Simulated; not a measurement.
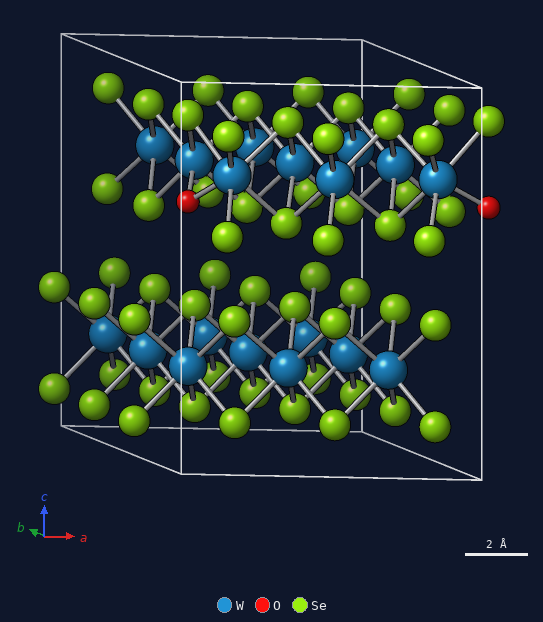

Figure 1. The structure (ball-and-stick view of the cell of the calculation, seen slightly off an axis; bonded neighbours outside the cell are drawn too). Near neighbours in the crystal (not all of them lie inside the picture): W has 6 Se at 2.53 to 2.56 Å; W has 1 O at 2.08 Å and 5 Se at 2.53 to 2.56 Å; O has 3 W at 2.08 Å; Se has 3 W at 2.53 to 2.56 Å.

W18Se35O (charge +1): single-point calculation (part 1 of 3)

- system: W18Se35O (defect cell, 54 atoms in the cell, total charge +1)
- method: DFT PBE, scalar-relativistic, plane waves, PAW, spin-polarised

The structure derives from an entry of the Crystallography Open Database.

**The input**
```yaml
crystal:
  lattice:
    - [9.87, 0.0, 0.0]
    - [-4.935, 8.547671, 0.0]
    - [0.0, 0.0, 12.97]
  atoms:
    - { symbol: W, position: [0.1110033084, 0.2221762173, 0.2494003622] }
    - { symbol: W, position: [0.110986222, 0.5554506596, 0.2499111058] }
    - { symbol: W, position: [0.1109751423, 0.8888725068, 0.249909041] }
    - { symbol: W, position: [0.4442778683, 0.2221935167, 0.2499067665] }
    - { symbol: W, position: [0.4442801739, 0.5554335496, 0.2499102468] }
    - { symbol: W, position: [0.4443169057, 0.8888192618, 0.2497629631] }
    - { symbol: W, position: [0.777734203, 0.2221941758, 0.2499039053] }
    - { symbol: W, position: [0.7776726936, 0.5555045415, 0.249774514] }
    - { symbol: W, position: [0.7777291899, 0.8888635208, 0.2499049538] }
    - { symbol: W, position: [0.215891825, 0.1170720921, 0.7509101388], spin: 0.2 }
    - { symbol: W, position: [0.2159194728, 0.432180524, 0.7509463816], spin: 0.2 }
    - { symbol: W, position: [0.2228834557, 0.7781561242, 0.7465468439] }
    - { symbol: W, position: [0.5548933626, 0.1101378772, 0.746532953] }
    - { symbol: W, position: [0.5547484657, 0.4440225649, 0.7479931558] }
    - { symbol: W, position: [0.5549329319, 0.7780819767, 0.7465543832] }
    - { symbol: W, position: [0.9008557645, 0.1170779691, 0.7509032332], spin: 0.2 }
    - { symbol: W, position: [0.8890450623, 0.4440749379, 0.7479856174] }
    - { symbol: W, position: [0.8890327416, 0.7783043593, 0.7479828486] }
    - { symbol: O, position: [0.1108841735, 0.2221559095, 0.6694036089], spin: 0.2 }
    - { symbol: Se, position: [0.1115187588, 0.5498306537, 0.6190745497] }
    - { symbol: Se, position: [0.1114693453, 0.8950368429, 0.6190331003] }
    - { symbol: Se, position: [0.4379524089, 0.2215514028, 0.6190484339] }
    - { symbol: Se, position: [0.437977333, 0.5497541891, 0.6190833813] }
    - { symbol: Se, position: [0.4442455182, 0.8887608674, 0.6167011684] }
    - { symbol: Se, position: [0.7832406001, 0.2215550394, 0.6190755161] }
    - { symbol: Se, position: [0.7775967749, 0.5554604864, 0.6184218035] }
    - { symbol: Se, position: [0.7832496067, 0.8949980113, 0.6190498402] }
    - { symbol: Se, position: [0.2223399856, 0.1108085633, 0.1203219372] }
    - { symbol: Se, position: [0.222348819, 0.4448829176, 0.1203226537] }
    - { symbol: Se, position: [0.2220068586, 0.7776755771, 0.1202360208] }
    - { symbol: Se, position: [0.5554836159, 0.1111488847, 0.1202482083] }
    - { symbol: Se, position: [0.5553631359, 0.4443573411, 0.1201650863] }
    - { symbol: Se, position: [0.5554883323, 0.7776672161, 0.1202423041] }
    - { symbol: Se, position: [0.8882962528, 0.1108079504, 0.1203234413] }
    - { symbol: Se, position: [0.8888327223, 0.4443612315, 0.1201626822] }
    - { symbol: Se, position: [0.8888239089, 0.7778021382, 0.1201562816] }
    - { symbol: Se, position: [0.1108840131, 0.2220902771, 0.889852767] }
    - { symbol: Se, position: [0.1128784753, 0.5558416024, 0.8766765209] }
    - { symbol: Se, position: [0.1128411775, 0.8904276055, 0.8766859811] }
    - { symbol: Se, position: [0.4426000291, 0.2202027464, 0.8766651788] }
    - { symbol: Se, position: [0.4426261077, 0.5557399105, 0.8766832846] }
    - { symbol: Se, position: [0.4442475955, 0.8887798212, 0.8759769462] }
    - { symbol: Se, position: [0.7772374381, 0.2201821794, 0.8766309062] }
    - { symbol: Se, position: [0.7775985587, 0.5554597407, 0.8775922868] }
    - { symbol: Se, position: [0.7772791403, 0.8903855722, 0.8766656586] }
    - { symbol: Se, position: [0.2217222991, 0.1114320462, 0.3794747822] }
    - { symbol: Se, position: [0.2217282672, 0.443637233, 0.3794781334] }
    - { symbol: Se, position: [0.2220881821, 0.7777187568, 0.3794060925] }
    - { symbol: Se, position: [0.5554470799, 0.1110733291, 0.3793853135] }
    - { symbol: Se, position: [0.5554021047, 0.4443726877, 0.3794026805] }
    - { symbol: Se, position: [0.5554532594, 0.7777103789, 0.3793955123] }
    - { symbol: Se, position: [0.8895333023, 0.1114277802, 0.3794650936] }
    - { symbol: Se, position: [0.8888102839, 0.4443735894, 0.3794031187] }
    - { symbol: Se, position: [0.8888043366, 0.7777681375, 0.3794084286] }
magnetization:
  spin_polarized: true
total_charge: 1
basis:
  ecutwfc: 420
  fft_grid_basis: typed
kpoints:
  mp_grid: { grid: [3, 3, 1] }
hamiltonian:
  xc: pbe
  pseudopotentials: { kind: paw }
scf:
  occupations: { method: gaussian, width: 0.05 }
output:
  forces: true
  stress: false
  eigenvalues: true
  bader: true
  write_density: true
  volumetric_format: npy
  populations: true
```

Run on 8 threads of Intel Xeon @ 2.50GHz (Skylake/Cascade Lake), 32 GiB of memory available, shared host.

Launched with:
```bash
dft run input.yaml --threads 8 --pin off --max-ram 16384MiB --backend cpu --events-out ev --progress --plain --runs-dir out
```

**Log**
```
Engine: dft, x86_64-unknown-linux-gnu
Pseudopotentials: kind: paw
Pseudopotential: W, paw, valence charge 14, recommended cutoff 420 eV (normal), W.paw
Pseudopotential: O, paw, valence charge 6, recommended cutoff 420 eV (normal), O.paw
Pseudopotential: Se, paw, valence charge 16, recommended cutoff 420 eV (normal), Se.paw
Functional definition: PBE
  parameter kappa = 0.804
  parameter beta = 0.06672455060314922
  exchange = pbe_x(kappa = kappa, mu = beta*pi^2/3)
  correlation = pbe_c(beta = beta)
Crystal: 54 atoms, lattice volume = 1094.221 Å³
Basis set: ecut = 420 eV, 21415 PW (Γ), exchange–correlation on 144×144×180 points (8 copies of the dense FFT grid, shifted against one another)
Bands: 491, of which v1, the nominal top of the filled ones, is band 409 counted from 1 (408 counted from 0)
Symmetry: 1 space group operations
Space group: P1 (ITA 1), of the structure as read, at distance tolerance 1.0e-4 Å
Magnetic group: BNS 1.1 (UNI 1), of the structure as read, at distance tolerance 1.0e-4 Å
k-points: 5 of 9 (time reversal used)
Non-local potential: W, projectors of the file, l = 0: 3, l = 1: 2, l = 2: 2, l = 3: 1
Non-local potential: O, projectors of the file, l = 0: 2, l = 1: 2, l = 2: 1
Non-local potential: Se, projectors of the file, l = 0: 2, l = 1: 2, l = 2: 3, l = 3: 1
PAW form: soft (Blöchl's): semilocal exchange-correlation on the pseudo side does not see the compensation charge
PAW one-centre angular grid: W, 590 points (default); XC on 64 Gauss nodes
PAW one-centre angular grid: O, 110 points (default); XC on 64 Gauss nodes
PAW one-centre angular grid: Se, 590 points (default); XC on 64 Gauss nodes
Initial density: superposition of atomic densities (chi_scale 0.1, normalization cell, long waves kept (reshape's long-wave potential 0.38 eV rms))
Starting moments: Σ|m| = 0.8 μB on 4 of 54 sites
Initial wavefunctions: pseudopotential atomic-orbital guess
Functional: x = pbe(κ = 0.804, μ = 0.2195149727645171), c = pbe(β = 0.06672455060314922)
SCF iter   1: F=—  HF=-378961.030032 eV  |F-HF|=—  |Δ(HF+E_count)|=         —  Δρ=2.10e-2 (↑2.10e-2 ↓1.91e-2)  dr2=4.55e1  dr2_m=3.25e-2  M=0.257 μB ∫|m|=0.287 μB  β_m=0.30  ethr=3.10e-3  ⟨swp⟩=6.0  Hψ=16414  notcnv=0  defer=51
Mixer restart at iter 1: flushing history
preconditioner: auto → Kerker (q_TF=auto, 2.599 Å⁻¹)  [metal: Δε(μ)=0.036 eV  Ē_g=8.818 eV  σ=0.050 eV  W_gap=0.38  n_scr=316 (ndim 8)  ℏωp=20.2 eV  f_vac=0.028  D(μ)=13.08/eV (n_scr^D=60)]
spin=Collinear: Kerker preconditioning applied to the charge; magnetization (m = ρ↑ − ρ↓) channel mixes plain (no charge-response kernel on spin).
SCF iter   2: F=—  HF=-378957.487966 eV  |F-HF|=—  |Δ(HF+E_count)|=    3.54e0  Δρ=1.51e-2 (↑1.51e-2 ↓1.39e-2)  dr2=3.02e1  dr2_m=2.02e-2  M=0.199 μB ∫|m|=0.230 μB  β_m=0.65  ethr=3.10e-3  ⟨swp⟩=2.0  Hψ=6310  notcnv=0  defer=510
SCF iter   3: F=—  HF=-378953.161399 eV  |F-HF|=—  |Δ(HF+E_count)|=    4.33e0  Δρ=4.40e-3 (↑4.29e-3 ↓4.40e-3)  dr2=4.48e0  dr2_m=3.34e-4  M=0.093 μB ∫|m|=0.112 μB  β_m=0.73  ethr=3.10e-3  ⟨swp⟩=2.2  Hψ=6076  notcnv=0  defer=752
SCF iter   4: F=—  HF=-378952.996652 eV  |F-HF|=—  |Δ(HF+E_count)|=   1.65e-1  Δρ=2.45e-3 (↑2.45e-3 ↓2.45e-3)  dr2=1.94e0  dr2_m=5.17e-5  M=0.055 μB ∫|m|=0.068 μB  β_m=0.84  ethr=5.48e-4  ⟨swp⟩=2.0  Hψ=7332  notcnv=0  defer=758
SCF iter   5: F=—  HF=-378952.744064 eV  |F-HF|=—  |Δ(HF+E_count)|=   2.53e-1  Δρ=1.51e-3 (↑1.51e-3 ↓1.51e-3)  dr2=6.61e-1  dr2_m=9.68e-6  M=0.029 μB ∫|m|=0.037 μB  β_m=0.79  ethr=2.38e-4  ⟨swp⟩=2.0  Hψ=7410  notcnv=0  defer=758
SCF iter   6: F=—  HF=-378952.692533 eV  |F-HF|=—  |Δ(HF+E_count)|=   5.15e-2  Δρ=1.15e-3 (↑1.13e-3 ↓1.15e-3)  dr2=3.36e-1  dr2_m=8.54e-6  M=0.010 μB ∫|m|=0.016 μB  β_m=0.89  ethr=8.09e-5  ⟨swp⟩=2.0  Hψ=8636  notcnv=0  defer=758
SCF iter   7: F=—  HF=-378952.708229 eV  |F-HF|=—  |Δ(HF+E_count)|=   1.57e-2  Δρ=5.12e-4 (↑4.98e-4 ↓5.12e-4)  dr2=1.46e-1  dr2_m=7.67e-6  M=0.003 μB ∫|m|=0.007 μB  β_m=0.95  ethr=4.11e-5  ⟨swp⟩=2.6  Hψ=7140  notcnv=0  defer=758
SCF iter   8: F=—  HF=-378952.703713 eV  |F-HF|=—  |Δ(HF+E_count)|=   4.52e-3  Δρ=3.73e-4 (↑3.73e-4 ↓3.73e-4)  dr2=3.08e-2  dr2_m=3.17e-7  M=-0.003 μB ∫|m|=0.004 μB  β_m=0.97  ethr=1.78e-5  ⟨swp⟩=2.0  Hψ=9604  notcnv=0  defer=758
SCF iter   9: F=—  HF=-378952.702122 eV  |F-HF|=—  |Δ(HF+E_count)|=   1.59e-3  Δρ=2.15e-4 (↑2.12e-4 ↓2.15e-4)  dr2=9.75e-3  dr2_m=4.98e-7  M=-0.002 μB ∫|m|=0.003 μB  β_m=0.84  ethr=3.77e-6  ⟨swp⟩=2.0  Hψ=8814  notcnv=0  defer=758
SCF iter  10: F=—  HF=-378952.699783 eV  |F-HF|=—  |Δ(HF+E_count)|=   2.34e-3  Δρ=1.38e-4 (↑1.38e-4 ↓1.37e-4)  dr2=4.61e-3  dr2_m=1.30e-7  M=-0.001 μB ∫|m|=0.002 μB  β_m=0.83  ethr=1.19e-6  ⟨swp⟩=2.0  Hψ=8654  notcnv=0  defer=758
SCF iter  11: F=—  HF=-378952.699712 eV  |F-HF|=—  |Δ(HF+E_count)|=   7.09e-5  Δρ=7.55e-5 (↑7.55e-5 ↓7.54e-5)  dr2=6.89e-4  dr2_m=3.94e-8  M=-0.001 μB ∫|m|=0.001 μB  β_m=0.91  ethr=5.64e-7  ⟨swp⟩=2.0  Hψ=8472  notcnv=0  defer=758
SCF iter  12: F=—  HF=-378952.699923 eV  |F-HF|=—  |Δ(HF+E_count)|=   2.11e-4  Δρ=4.60e-5 (↑4.56e-5 ↓4.60e-5)  dr2=2.14e-4  dr2_m=3.63e-9  M=-0.000 μB ∫|m|=0.000 μB  β_m=0.89  ethr=8.43e-8  ⟨swp⟩=2.0  Hψ=8524  notcnv=0  defer=758
SCF iter  13: F=—  HF=-378952.699995 eV  |F-HF|=—  |Δ(HF+E_count)|=   7.20e-5  Δρ=1.73e-5 (↑1.73e-5 ↓1.73e-5)  dr2=3.68e-5  dr2_m=6.86e-10  M=0.000 μB ∫|m|=0.000 μB  β_m=0.90  ethr=2.62e-8  ⟨swp⟩=2.0  Hψ=8516  notcnv=0  defer=758
SCF iter  14: F=—  HF=-378952.700011 eV  |F-HF|=—  |Δ(HF+E_count)|=   1.61e-5  Δρ=1.04e-5 (↑1.04e-5 ↓1.04e-5)  dr2=2.06e-5  dr2_m=3.61e-10  M=0.000 μB ∫|m|=0.000 μB  β_m=0.91  ethr=4.51e-9  ⟨swp⟩=2.0  Hψ=8494  notcnv=0  defer=758
SCF iter  15: F=—  HF=-378952.700014 eV  |F-HF|=—  |Δ(HF+E_count)|=   2.74e-6  Δρ=5.38e-6 (↑5.35e-6 ↓5.38e-6)  dr2=5.35e-6  dr2_m=1.04e-10  M=0.000 μB ∫|m|=0.000 μB  β_m=0.95  ethr=2.53e-9  ⟨swp⟩=2.0  Hψ=8502  notcnv=0  defer=758
SCF iter  16: F=—  HF=-378952.700015 eV  |F-HF|=—  |Δ(HF+E_count)|=   1.03e-6  Δρ=2.48e-6 (↑2.48e-6 ↓2.46e-6)  dr2=1.55e-6  dr2_m=7.83e-12  M=0.000 μB ∫|m|=0.000 μB  β_m=0.98  ethr=6.54e-10  ⟨swp⟩=2.0  Hψ=8516  notcnv=0  defer=758
SCF iter  17: F=—  HF=-378952.700015 eV  |F-HF|=—  |Δ(HF+E_count)|=   1.70e-7  Δρ=1.80e-6 (↑1.79e-6 ↓1.80e-6)  dr2=9.22e-7  dr2_m=1.93e-12  M=-0.000 μB ∫|m|=0.000 μB  β_m=0.96  ethr=1.90e-10  ⟨swp⟩=2.0  Hψ=8812  notcnv=0  defer=758
SCF iter  18: F=—  HF=-378952.700015 eV  |F-HF|=—  |Δ(HF+E_count)|=   1.09e-8  Δρ=1.25e-6 (↑1.24e-6 ↓1.25e-6)  dr2=2.63e-7  dr2_m=4.23e-13  M=-0.000 μB ∫|m|=0.000 μB  β_m=0.89  ethr=1.13e-10  ⟨swp⟩=2.0  Hψ=8694  notcnv=0  defer=758
SCF iter  19: F=—  HF=-378952.700015 eV  |F-HF|=—  |Δ(HF+E_count)|=   3.03e-9  Δρ=7.18e-7 (↑7.18e-7 ↓7.14e-7)  dr2=5.65e-8  dr2_m=5.68e-13  M=-0.000 μB ∫|m|=0.000 μB  β_m=0.88  ethr=3.21e-11  ⟨swp⟩=2.0  Hψ=8514  notcnv=0  defer=758
SCF iter  20: F=-378952.700015 eV  HF=-378952.700015 eV  |F-HF|=1.19e-8  |Δ(HF+E_count)|=   1.34e-9  Δρ=3.66e-7 (↑3.66e-7 ↓3.65e-7)  dr2=1.50e-8  dr2_m=2.13e-13  M=-0.000 μB ∫|m|=0.000 μB  ethr=6.91e-12  ⟨swp⟩=9.8  Hψ=22117  notcnv=0
SCF 1 converged in 20 iterations: F = -378952.700015 eV  dr2 = 1.50e-8
  greatest PAW one-centre occupation: 1.000 electrons in one spin orbital (limit 2), on the Se atom at site 41 (counted from 0), in its partial waves of l = 2
```

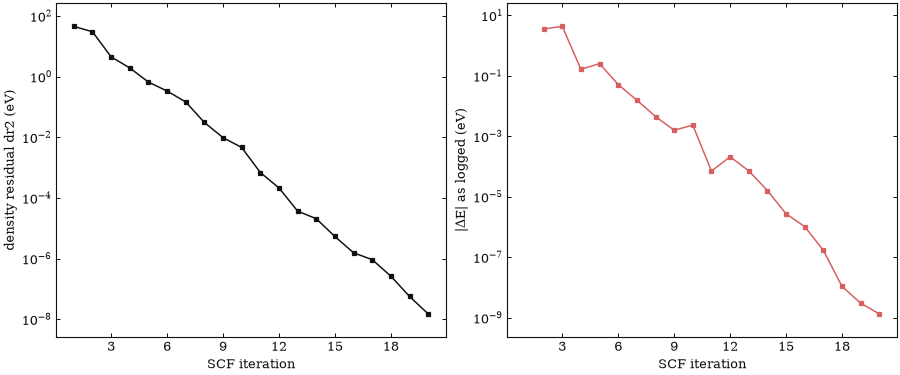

Figure 2. Convergence of the self-consistent field: density residual dr2 and size of the energy change against the SCF iteration. The residual falls at every step.

Run time: the run behind this (54 atoms in its input) took 6.7 min (wall time) on 8 threads of Intel Xeon Platinum 8259CL (Skylake/Cascade Lake). The machine was shared with other jobs. The program was a development build.
